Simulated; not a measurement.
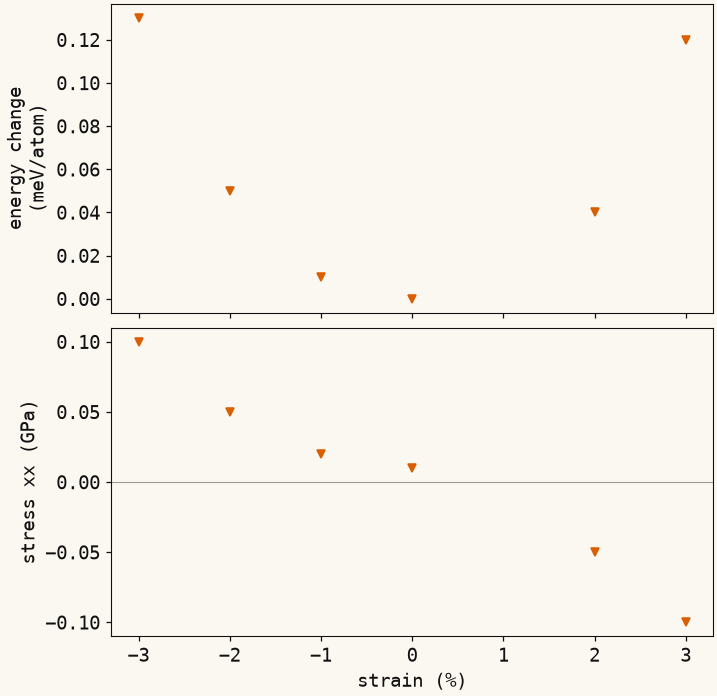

The picture above shows the energy change and stress xx against strain for PbO, space group P4/nmm (No. 129).

Starting cell:
```xyz
4
Lattice="4.0339 0.0000 0.0000 0.0000 4.0339 0.0000 0.0000 0.0000 4.9950" Properties=species:S:1:pos:R:3 pbc="T T T"
Pb    0.0000    2.0170    1.1873
Pb    2.0170    0.0000    3.8077
O     0.0000    0.0000    0.0000
O     2.0170    2.0170    0.0000
```

Calculation: energy, stress and cell of a relaxed crystal along a series of strains, atoms and what the cell freedom names relaxed within the symmetry; stress is positive in compression; plane waves with PAW datasets, Γ-centred k mesh; energies extrapolated to zero smearing. Level: PBE with D3(BJ), no spin polarisation.

wave cutoff 420 eV; k mesh 8×8×6; occupations Gaussian; smearing width 0.02 eV; strain kind uniaxial along a; cell freedom lengths b and c free, angles held.

The point at strain 1 % is left out of the plot. What does the calculation give there?

| strain (%) | energy change (meV/atom) | stress xx (GPa) |
| --- | --- | --- |
| 1 | 0.01 | −0.02 |

Wall times with 4 atoms in the input: PBE+D3(BJ) single point, 3 s; PBE+D3(BJ) cell relaxation (6 runs), 53 to 68 s each. They ran on one thread of Intel Xeon 6975P-C (Granite Rapids). The times give a sense of scale, and aren't a controlled comparison. The hosts were shared, and the program was a development build.
